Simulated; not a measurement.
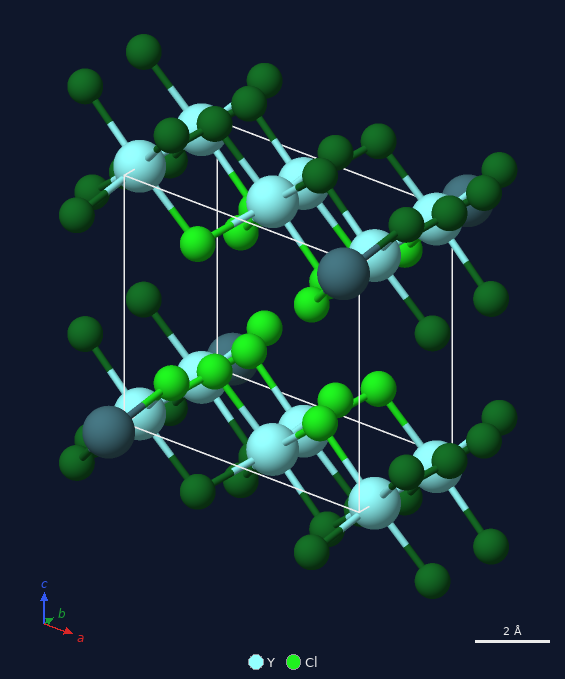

Crystal structure, ball-and-stick style, seen slightly off an axis. The parallelepiped is the conventional unit cell. Bonded atoms from the next cells complete the picture, in fainter colours. Cell: a = 6.877 Å, b = 11.877 Å, c = 6.749 Å, α = 90.00°, β = 109.17°, γ = 90.00°.

Write a short crystallographic description.

The stoichiometry is YCl$_{3}$. Its lattice is base-centred monoclinic, its space group C2/m (No. 12). One cell contains 4 Y, 12 Cl, 16 atoms in all. Y is coordinated by six Cl in a distorted octahedral arrangement at about 2.6 Å. Each Cl has two Y in a bent arrangement at about 2.6 Å. The contacts within bonding distance build YCl3 layers parallel to (001).

The model was built from a structure listed in the Materials Project. Earlier steps of the study may have refined or changed the cell and positions. A calculation with the program used it as input.

Run time: a run of the PBEsol single point behind this (32 atoms in its input) needed 12 s of wall time on 8 threads of Arm Neoverse V1, with a peak memory of 3.2 GiB. The host was shared, so the time is rough. The program was a development build.
